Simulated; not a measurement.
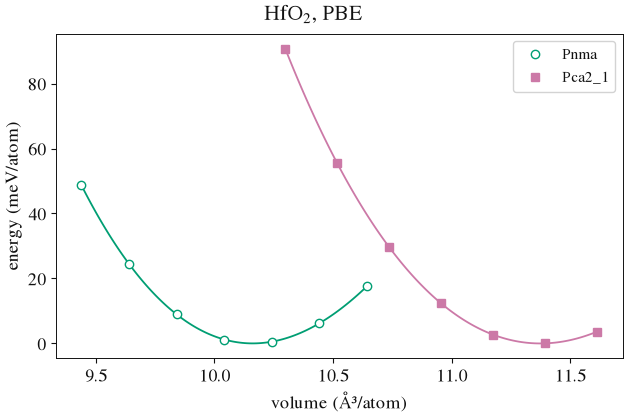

How it was computed, with an electronic-structure code: plane-wave DFT, no spin polarisation; energies at scaled volumes of the given cell, shape and fractions fixed, counted from the fit's minimum, third-order Birch-Murnaghan fit. Level: PBE.

occupations Fermi–Dirac; smearing width 0.05 eV; potentials built-in PAW; wave cutoff 420 eV; density cutoff 1680 eV.

**Figure.** Energy against volume, with one curve for each structure, for HfO₂. Each energy curve has its own zero, so the curves don't rank the structures.

Settings that differ: Pnma: k mesh 5×8×4; Pca2_1: k mesh 5×6×5.

The fitted equilibrium volumes, smallest first, are Pnma 10.161, Pca2_1 11.374 Å³/atom. The fitted bulk moduli, smallest first, are Pca2_1 240.6, Pnma 267.4 GPa.

Caveats: the atomic fractions, and in a volume scan the shape, are frozen while scaling, which makes layered, chain and framework solids too stiff.

Of two timed runs behind this (PBE equation of state; inputs of 12 atoms), the shorter needed 77 s of wall time and the longer 96 s, on 4 threads of Arm Neoverse V1. The hosts were shared, so the times are rough. The program was a development build.
